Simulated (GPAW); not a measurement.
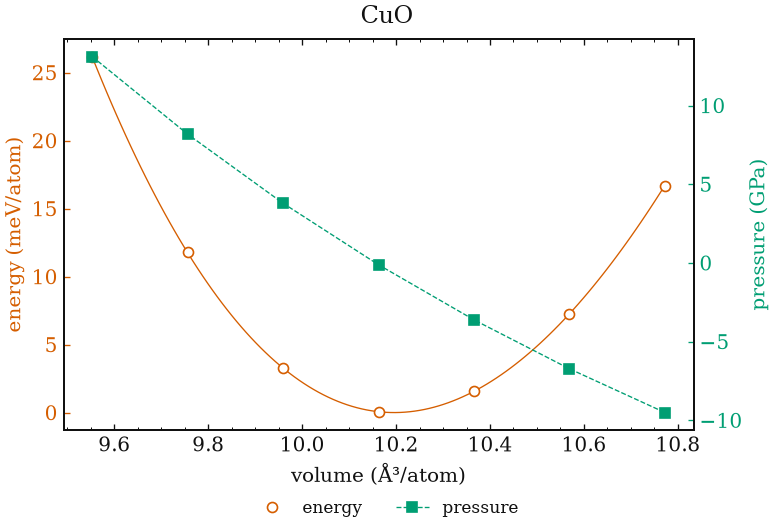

Figure. Energy and pressure against volume for CuO, space group Cc (No. 9).

A third-order Birch–Murnaghan fit gives V0 = 10.20 Å³/atom, B0 = 182 GPa and B′ = 4.7. The energy is 26.18 meV/atom at volume 9.55 Å³/atom and 16.69 meV/atom at 10.77 Å³/atom; the lowest computed point is at volume 10.16 Å³/atom (0.07 meV/atom). The pressure falls from 13.11 GPa at volume 9.55 Å³/atom to −9.51 GPa at 10.77 Å³/atom, and changes sign near 10.16 Å³/atom.

Computed with GPAW 26.7.0: PAW DFT in plane waves, on a grid or in atomic orbitals, no spin polarisation; energies at scaled volumes of the given cell, shape and fractions fixed, counted from the fit's minimum, third-order Birch-Murnaghan fit. Level: PBEsol.

- k mesh: 10×10×5
- occupations: Fermi–Dirac
- smearing width: 0.05 eV
- potentials: PAW data sets made by gpaw setup for the functional
- wave cutoff: 800 eV
- program settings: basis pw

The given structure:
```yaml
crystal:
  lattice:
    - [2.34465, -1.71340, 0.00000]
    - [2.34465, 1.71340, 0.00000]
    - [-0.86055, 0.00000, 5.05944]
  atoms:
    - { symbol: Cu, position: [0.49680, 0.00320, 0.50000] }
    - { symbol: Cu, position: [0.00320, 0.49680, 0.00000] }
    - { symbol: O, position: [0.40560, 0.57140, 0.75370] }
    - { symbol: O, position: [0.57140, 0.40560, 0.25370] }
```

Caveats: the atomic fractions, and in a volume scan the shape, are frozen while scaling, which makes layered, chain and framework solids too stiff.

Cost: the PBEsol equation of state behind this (4 atoms in its input) took 9.6 min on 4 MPI ranks of Arm Neoverse V2. The host was shared with other jobs.
